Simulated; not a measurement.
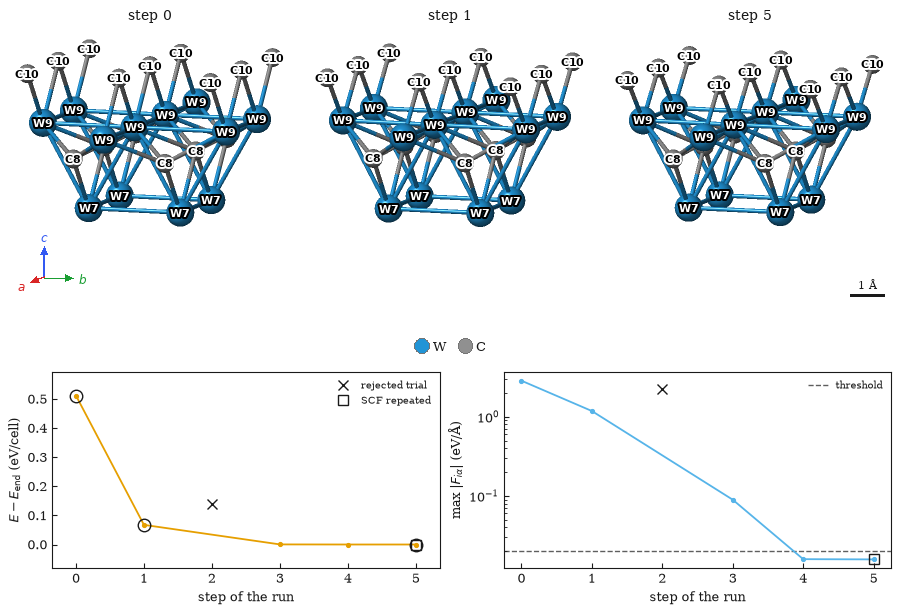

Frames of a relaxation of a slab of composition WC (cut from the P-6m2 phase), marked on the history of the run. A ball-and-stick model of the atoms within 5.0 Å of the atom that moves most (axes of the 3 × 3 repeat of the cell, outlined in the plane, without the vacuum), seen slightly off an axis.

Case: (1 0 0) slab, atoms relaxed. The slab is the (1 0 0) face of WC.

Computed with DFT PBEsol, scalar-relativistic, plane waves, PAW.

The input:
```yaml
crystal:
  lattice:
    - [2.8276119061, 0.0, 0.0]
    - [0.0, 2.8984136656, 0.0]
    - [0.0, 0.0, 26.7137993705]
  atoms:
    - { symbol: W, position: [0.0, 0.5, 0.2807537743] }
    - { symbol: C, position: [0.5, 0.5, 0.3433955531] }
    - { symbol: W, position: [0.0, 0.0, 0.3747164425] }
    - { symbol: C, position: [0.5, 0.0, 0.4373582212] }
    - { symbol: W, position: [0.0, 0.5, 0.4686791106] }
    - { symbol: C, position: [0.5, 0.5, 0.5313208894] }
    - { symbol: W, position: [0.0, 0.0, 0.5626417788] }
    - { symbol: C, position: [0.5, 0.0, 0.6252835575] }
    - { symbol: W, position: [0.0, 0.5, 0.6566044469] }
    - { symbol: C, position: [0.5, 0.5, 0.7192462257] }
basis:
  ecutwfc: 420
kpoints:
  mp_grid: { grid: [12, 12, 1] }
hamiltonian:
  xc: pbesol
scf:
  occupations: { method: gaussian, width: 0.1 }
output:
  forces: true
  eigenvalues: true
  write_density: true
  write_potential: true
  elf: true
  volumetric_format: npy
relax:
  adjacent_minimum: "off"
  f_tol: 0.02
  max_steps: 60
efield:
  axis: 3
  dipole_correction: true
  ramp_width: 0.04
```

Run as
```bash
dft run input.yaml --threads 1 --pin off --max-ram 2560MiB --backend cpu --events-out ev --progress --plain --runs-dir out
```

### Describe the path.

Over 3 accepted moves (5 points after the start) the energy falls by 0.512 eV per cell of the calculation. Largest force component: 2.9 eV/Å at the start, 0.016 eV/Å at the end. The line search rejected the trial step at point 2 of the run, counted from 0. 1 step only repeated the SCF at the same geometry. The atom that moves furthest relative to the structure's centre is C10 (0.21 Å along the normal (−c)). By element the largest moves are C 0.21 Å, W 0.07 Å. The cell stays as it was. Among the contacts that change: W9–C10 2.191 → 1.985 Å, W7–W9 2.898 → 2.952 Å, C8–W9 2.191 → 2.219 Å, W7–C8 2.191 → 2.183 Å. Bond angles that change, for instance: W9–C10–W9 80.4° → 90.8°, W9–C8–W9 135.1° → 131.6°. From step 0 to 1: C10 moves most (0.13 Å), energy −0.444 eV per cell of the calculation. From step 1 to 5: C10 moves most (0.08 Å), energy −67.5 meV per cell of the calculation.

```
step  E − E(0), meV/atom  largest force component, eV/Å                         note
   0                0.00                         2.8612                             
   1              -44.41                         1.1837                             
   2              -37.22                         2.2396                     rejected
   3              -51.12                         0.0895                             
   4              -51.16                         0.0159                             
   5              -51.16                         0.0158  same geometry, SCF repeated
```

Time and hardware: the PBEsol relaxation behind this (10 atoms in its input) took 12 min of wall time on one thread of Arm Neoverse N1, with a peak memory of 0.7 GiB. The host was shared, so the time is rough. The program was a development build.
